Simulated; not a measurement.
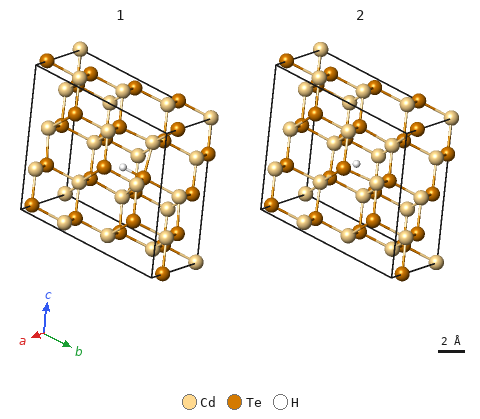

Two geometries of a defect cell of composition Cd16Te16H, drawn at one scale. One is the start of a relaxation, the other its converged end. A ball-and-stick model of the cell of the calculation (origin shifted), seen slightly off an axis.

Level of theory: DFT PBE, scalar-relativistic, plane waves, PAW. (plane-wave cutoff 420 eV; k-point mesh 2 × 2 × 2; occupations gaussian; smearing width 0.01 eV; mesh shifted by (0.5, 0.5, 0.5); collinear spin; atoms relaxed in a fixed cell; force threshold 0.025 eV/Å; at most 45 steps)

Question: Which of the two is the end point?

Answer: Structure 1 is the relaxed one. Case: H interstitial, charge +0, atoms relaxed at the host's cell. The H atom moves most: 0.57 Å roughly along +b. By element the largest moves are H 0.57 Å, Te 0.50 Å, Cd 0.24 Å. The cell doesn't change. Among the contacts that change: H–Te 2.857 → 1.788 Å, Cd–Te 2.808 → 3.138 Å, Cd–Te 2.707 → 2.869 Å, Cd–Te 3.008 → 2.869 Å. New bonds form: H–Te (2.86 → 1.79 Å). Bond angles that change, for instance: Te–Cd–Te 112.0° → 97.7°, Te–Cd–Te 110.4° → 97.7°, Cd–Te–Cd 112.7° → 100.6°. After 11 accepted moves (13 points after the start) the energy has fallen by 0.532 eV per cell of the calculation. Largest force component: 1 eV/Å at the start, 0.02 eV/Å at the end. The line search rejected the trial step at point 8 of the run, counted from 0. 1 step only repeated the SCF at the same geometry. The forces were under the threshold at step 3, but the run went on from there. The run took 16 min on 4 threads of Intel(R) Xeon(R) 6975P-C (Granite Rapids), on a shared host, peak memory 7.4 GiB.
